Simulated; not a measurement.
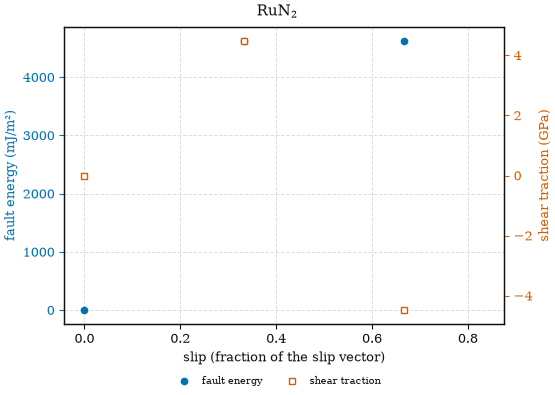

The picture above shows the fault energy and shear traction against slip for RuN₂, space group Pnnm (No. 58).

The given structure:
```
CELL_PARAMETERS angstrom
0.00000 0.00000 -2.71729
-4.09456 0.00000 0.00000
0.00000 9.81627 0.00000
ATOMIC_POSITIONS crystal
Ru 0.00000 0.00000 0.37500
Ru 0.00000 0.00000 0.87500
Ru 0.50000 0.50000 0.12500
Ru 0.50000 0.50000 0.62500
N 0.50000 0.62173 0.32926
N 0.50000 0.62173 0.82926
N 0.00000 0.87827 0.07926
N 0.00000 0.87827 0.57926
N 0.50000 0.37827 0.92074
N 0.50000 0.37827 0.42074
N 0.00000 0.12173 0.17074
N 0.00000 0.12173 0.67074
```

Method: rigid slide of a crystal across a plane by tilting cell vector c, one fault a cell, unrelaxed, by plane-wave density functional theory with PAW datasets, free energies less that of the undisturbed cell; scalar-relativistic. Level: PBE, no spin polarisation.

- wave cutoff: 420 eV
- k mesh: 17×11×5
- occupations: Gaussian
- smearing width: 0.15 eV
- k shift: (0, 0, 0) (mesh steps)
- start: relaxed
- height of the cut: 0 (fraction of cell vector c)
- slip vector: (1, -1) (multiples of cell vectors a and b)

The points at slip 0.6667 and 0.8333 follow from computed ones by symmetry.

The points at slip 0.0833, 0.1667 and 0.8333 are left out of the plot. What values does the calculation give there?

```csv
slip (fraction of the slip vector),fault energy (mJ/m²),shear traction (GPa)
0.0833,493.9,21.75
0.1667,1721.3,38.34
0.8333,1721.3,-38.34
```

Timing: 4 of the runs behind this (PBE single point; inputs of 12 atoms) needed 41 s to 2.5 min of wall time each, on 2 threads of Arm Neoverse V1. Launch command: `dft run input.yaml --threads 2 --pin off --max-ram 5120MiB --backend cpu --events-out ev --progress --plain --runs-dir out`. The hosts were shared with other jobs. The program was a development build.
